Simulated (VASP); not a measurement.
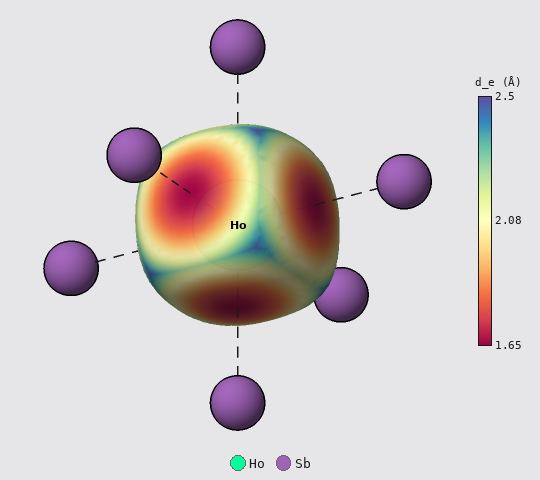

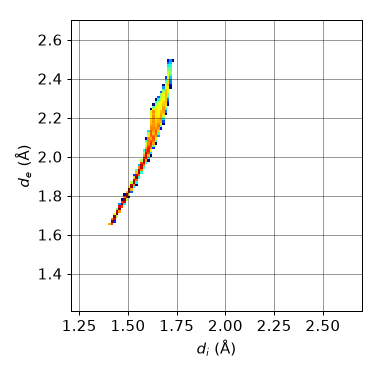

Hirshfeld surface computed for one Ho atom in HoSb in space group Fm-3m, coloured by d_e. Dashed lines lead to the closest neighbours outside. The second picture is its fingerprint plot, coloured by area on a logarithmic scale (blue little, red much).

The surface is where the fragment's share of the procrystal density (the sum of the densities of spherically averaged neutral Hartree-Fock atoms) equals one half. d_i and d_e are the distances from the surface to the nearest nucleus inside and outside. From Rb on the atoms have core potentials, so only their outer electrons count.

Origin of the cell: an entry of the Crystallography Open Database, as set up for an electronic-structure calculation.

```
Ho Sb
1.0
     6.13000    0.00000    0.00000
     0.00000    6.13000    0.00000
     0.00000    0.00000    6.13000
Ho Sb
4 4
Cartesian
  0.0000 0.0000 0.0000
  0.0000 3.0650 3.0650
  3.0650 0.0000 3.0650
  3.0650 3.0650 0.0000
  3.0650 0.0000 0.0000
  3.0650 3.0650 3.0650
  0.0000 0.0000 3.0650
  0.0000 3.0650 0.0000
```

Q: What is the shortest distance from the fragment to an atom outside it?

A: Ho–Sb, 3.06 Å.

Q: How is the surface shared among contacts (nearest atom inside ··· nearest atom outside)?

A: Ho···Sb 100 %. The surface faces 6 neighbours with more than 2 % of its area each: 6 Sb.

Q: Give the size and shape of the surface.

A: It encloses about 16.2 Å³, has an area of about 32 Å² and a globularity of 0.97 (1 for a sphere).

Q: Where does the fingerprint reach closest to the origin?

A: The smallest d_i + d_e is about 3.1 Å, which belongs to the shortest contact, Ho···Sb at 3.06 Å; d_e runs from 1.65 to 2.50 Å.

The PBE single point behind this (2 atoms in its input) took 2.7 min of wall time on one MPI rank of Intel Xeon Platinum 8488C (Sapphire Rapids). Command: `mpirun -np 1 vasp_std > vasp.out`. The host was shared, so the time is rough.
